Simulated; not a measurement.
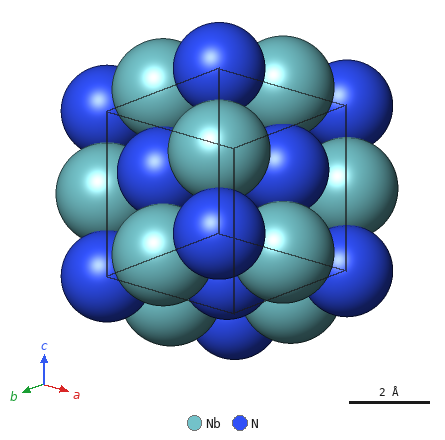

We look at a space-filling model of the crystal from a general direction. The edges of the drawn cell (a repeat of the simulation cell) are marked.

Chemical formula NbN. Strictly the space group is I4/mmm (No. 139, within 0.01 Å). It is a distorted form of a face-centred cubic structure, space group Fm-3m (No. 225) within 0.25 Å: rock salt (NaCl type). The cell has 8 atoms, namely 4 Nb, 4 N.

Its origin is a structure as deposited in the Crystallography Open Database. The cell was then strained or its atoms displaced on purpose. A calculation with the program used it as input.

At this level of theory the cell isn't at rest (compressed, at 15 GPa), so its distances can differ from those at equilibrium, the more so the softer the solid.

Timing: the LDA single point behind this (2 atoms in its input) took 8.3 s on one thread (processor not recorded). The program was a development build.
